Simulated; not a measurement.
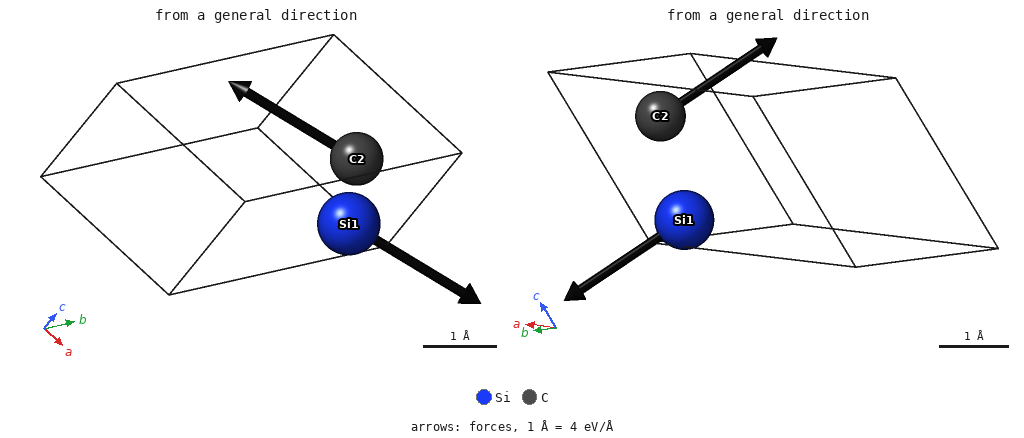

Structure drawing (spheres-only), viewed from two general directions. The frame is the simulation cell; atoms at its boundary are shown with their periodic copies. The arrows are the computed forces on the atoms.

System: SiC. Theory: DFT PBE, scalar-relativistic, plane waves, PAW. Numerical settings: a 420 eV plane-wave basis, a 12×12×12 grid in reciprocal space, Gaussian smearing of 0.05 eV, no spin polarisation.

Q: Has this structure been optimised to equilibrium?

A: No. The atoms still feel forces of up to about 6.9 eV/Å, far above a usual threshold of 0.01 to 0.03 eV/Å.

Q: On which atom is the force largest?

A: Si1 and C2, about 6.9 eV/Å.

It goes back to a structure as deposited in the Crystallography Open Database. The cell was then strained or its atoms displaced on purpose. A calculation with the program used it as input.

Time and hardware: the PBE single point behind this (2 atoms in its input) took 8.6 s of wall time on one thread of Arm Neoverse V1, with a peak memory of 0.34 GiB. The host was shared, and the program was a development build.
